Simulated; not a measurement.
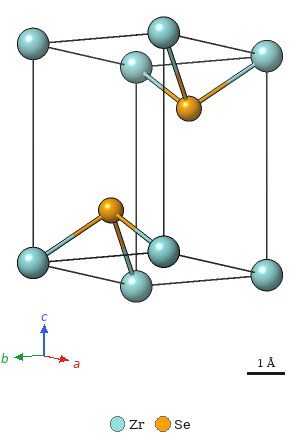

Phonons of solid ZrSe$_{2}$, space group P-3m1 (No. 164), at the zone centre. The picture is a ball-and-stick view of the cell of the calculation, seen from a free direction.

The calculation used DFT PBEsol, scalar-relativistic, plane waves, PAW. (plane-wave cutoff 420 eV; k-point mesh 12 × 12 × 6; occupations gaussian; smearing width 0.02 eV; no spin polarisation)

Frequencies are those without the non-analytic (LO–TO) term.

> Give the spectrum at this point.

The calculation's cell holds 3 atoms, so there are 6 optical modes, in 4 levels. The optical modes span E_u + E_g + A₁g + A₂u. No level is unstable.

```json
{"level": "1", "symmetry": "E_u", "frequency (cm⁻¹)": "107", "activity": "infrared-active"}
{"level": "2", "symmetry": "E_g", "frequency (cm⁻¹)": "144", "activity": "Raman-active"}
{"level": "3", "symmetry": "A₁g", "frequency (cm⁻¹)": "190", "activity": "Raman-active"}
{"level": "4", "symmetry": "A₂u", "frequency (cm⁻¹)": "247", "activity": "infrared-active"}
```

The displacement patterns (one member of each degenerate set):

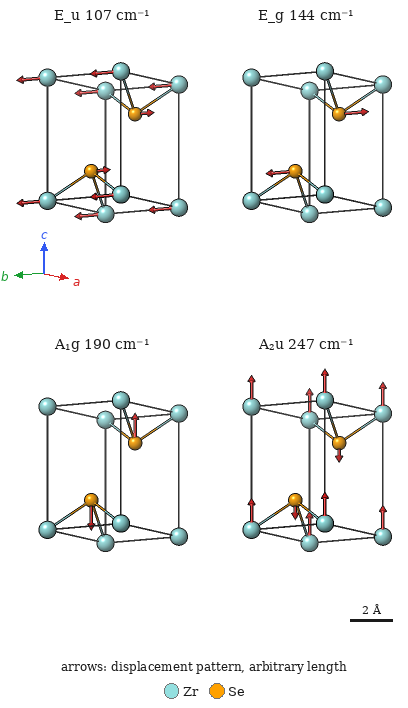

Run time: the PBEsol phonon run behind this needed 3.5 min of wall time on one thread of Arm Neoverse V2, with a peak memory of 1.7 GiB. Launch command: `dft run input.yaml --threads 1 --pin off --max-ram 4096MiB --backend cpu --events-out ev --progress --plain --runs-dir out`. The host was shared, so the time is rough. The program was a development build.
